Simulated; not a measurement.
**Single-point calculation of C$_{30}$N**

C$_{30}$N (defect cell, 31 atoms in the cell), set up with DFT, PBE, dispersion d3bj, plane waves, PAW.

The structure derives from a Materials Project entry.

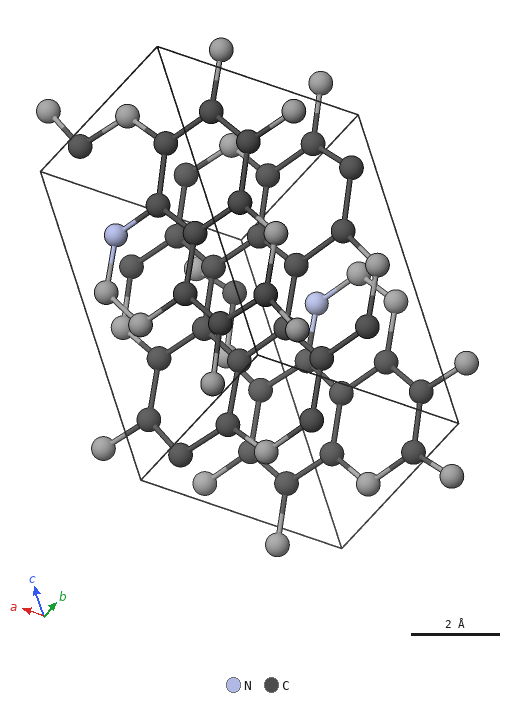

**Figure 1.** The structure (ball-and-stick view of the cell of the calculation, seen at an oblique angle; neighbours outside the cell are drawn fainter). Near neighbours in the crystal (not all of them lie inside the picture): N has 2 C at 1.34 Å; C has 3 C at 1.38 to 1.49 Å; C has 2 C at 1.39 to 1.48 Å; C has 2 C at 1.40 to 1.45 Å and 1 N at 1.34 Å.

### Input
```yaml
crystal:
  lattice:
    - [0.0, 0.0, 7.134852261]
    - [1.232369048, 6.4035774147, 3.5674261305]
    - [-6.1618452403, 2.1345258048, 3.5674261305]
  atoms:
    - { symbol: "N", position: [0.0, 0.3471727891, 0.6528272109] }
    - { symbol: C, position: [0.5, 0.3340325455, 0.6659674545] }
    - { symbol: C, position: [0.2496591797, 0.5842786168, 0.9164030239] }
    - { symbol: C, position: [0.7558807248, 0.5768946943, 0.911343856] }
    - { symbol: C, position: [0.893206671, 0.1826047389, 0.0309819192] }
    - { symbol: C, position: [0.3743601008, 0.2080623262, 0.0432174722] }
    - { symbol: C, position: [0.1254990541, 0.4605581493, 0.2884437425] }
    - { symbol: C, position: [0.6309702403, 0.4531786825, 0.284880837] }
    - { symbol: C, position: [0.8745009459, 0.7115562575, 0.5394418507] }
    - { symbol: C, position: [0.3690297597, 0.715119163, 0.5468213175] }
    - { symbol: C, position: [0.106793329, 0.9690180808, 0.8173952611] }
    - { symbol: C, position: [0.6256398992, 0.9567825278, 0.7919376738] }
    - { symbol: C, position: [0.0, 0.8276950576, 0.1723049424] }
    - { symbol: C, position: [0.5, 0.8321622173, 0.1678377827] }
    - { symbol: C, position: [0.2441192752, 0.088656144, 0.4231053057] }
    - { symbol: C, position: [0.7503408203, 0.0835969761, 0.4157213832] }
    - { symbol: C, position: [0.1192983808, 0.3025695108, 0.4588337275] }
    - { symbol: C, position: [0.6262875391, 0.2915374981, 0.4558874236] }
    - { symbol: C, position: [0.3737124609, 0.5441125764, 0.7084625019] }
    - { symbol: C, position: [0.8807016192, 0.5411662725, 0.6974304892] }
    - { symbol: C, position: [0.5, 0.1662378938, 0.8337621062] }
    - { symbol: C, position: [0.2505526473, 0.4171015244, 0.0817931809] }
    - { symbol: C, position: [0.7651288917, 0.4004680884, 0.0692741282] }
    - { symbol: C, position: [0.0, 0.6662727687, 0.3337272313] }
    - { symbol: C, position: [0.5, 0.6663858862, 0.3336141138] }
    - { symbol: C, position: [0.2348711083, 0.9307258718, 0.5995319116] }
    - { symbol: C, position: [0.7494473527, 0.9182068191, 0.5828984756] }
    - { symbol: C, position: [0.1221489862, 0.7923541431, 0.9633478846] }
    - { symbol: C, position: [0.628078453, 0.7860082461, 0.9578348479] }
    - { symbol: C, position: [0.371921547, 0.0421651521, 0.2139917539] }
    - { symbol: C, position: [0.8778510138, 0.0366521154, 0.2076458569] }
basis:
  ecutwfc: 420
  xc_grid: 2
kpoints:
  mp_grid: { grid: [4, 4, 4], shift: [0.0, 0.0, 0.0] }
hamiltonian:
  xc: pbe
  dispersion: d3bj
scf:
  max_iter: 80
output:
  forces: true
  eigenvalues: true
```

Run as:
```bash
dft run input.yaml --threads 4 --pin off --max-ram 8192MiB --backend cpu --events-out ev --progress --plain --runs-dir out
```

### Output
```
Error: YAML parse error: `scf.occupations.method` is required: fixed only where the cell keeps a band gap throughout the run, explicit beside scf.occupations.values (under evaluate: without them), else a smearing such as fermi_dirac (scf.occupations.width is optional; its entry in the input reference gives the default)
```

### Outcome

```json
{"quantity": "outcome", "value": "refused by the program"}
{"quantity": "hardware", "value": "4 threads of AMD EPYC (Zen 5), 16 GiB of memory available, shared host"}
```

This input holds a deliberate fault: no occupation method (`scf.occupations`). The program refused the input: “YAML parse error: `scf.occupations.method` is required: fixed only where the cell keeps a band gap throughout the run, explicit beside scf.occupations.values (under evaluate: without them), else a smearing such as fermi_dirac (scf.occupations.width is optional; its entry in the input reference gives the default)”
